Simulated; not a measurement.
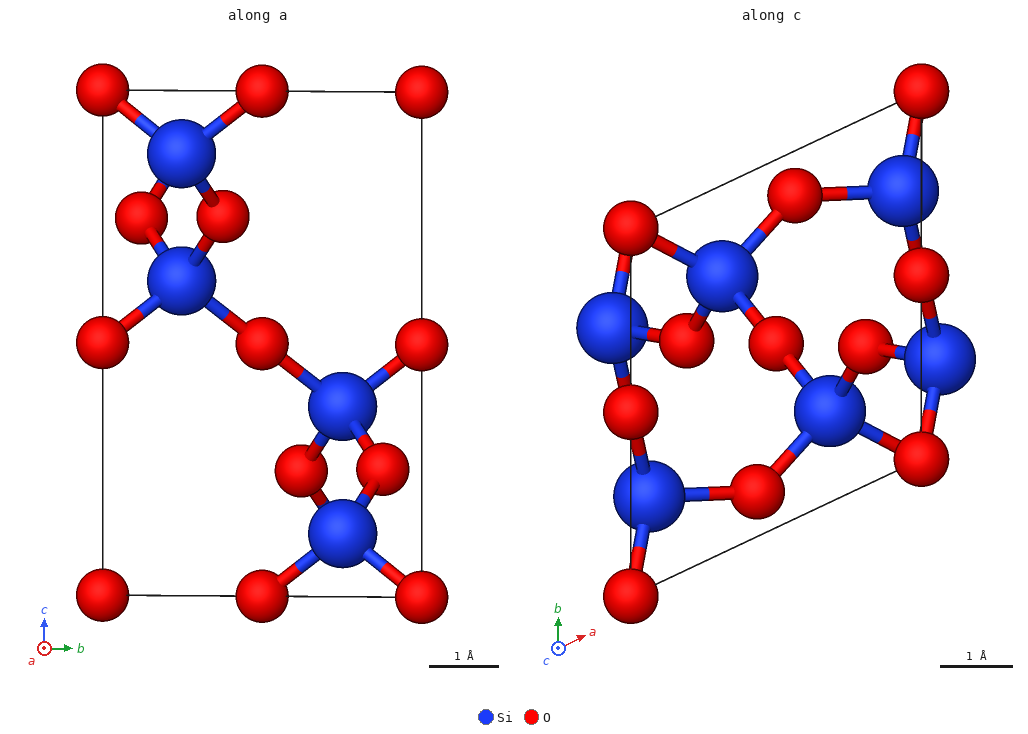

The crystal in a ball-and-stick representation, seen along the a axis and along the c axis. The conventional unit cell is outlined; an atom on or near a face, edge or corner is repeated at each equivalent position.

SiO₂, space group P-1 (No. 2), a = 4.72 Å, b = 5.22 Å, c = 7.73 Å, α = 83.16°, β = 73.50°, γ = 63.91°.

Calculation details: DFT r2SCAN, scalar-relativistic, plane waves, PAW; a plane-wave cutoff of 500 eV, k-points about 0.26 Å⁻¹ apart, Gaussian smearing of 0.02 eV, no spin polarisation.

Q: Classify it as metallic or gapped, with the value.

A: An insulator at this level, with a gap of 6.36 eV on the k-mesh (the true edges may lie between mesh points, so the gap can be somewhat smaller).

Its origin is a structure listed in the Materials Project. Later steps of the study changed the cell or its atoms. The atoms were relaxed in a fixed cell with DFT r2SCAN, scalar-relativistic, plane waves, PAW.

Run time: the r2SCAN relaxation behind this (12 atoms in its input) took 4.1 min of wall time on 2 threads of Arm Neoverse V1, with a peak memory of 1.5 GiB. The host was shared, and the program was a development build.
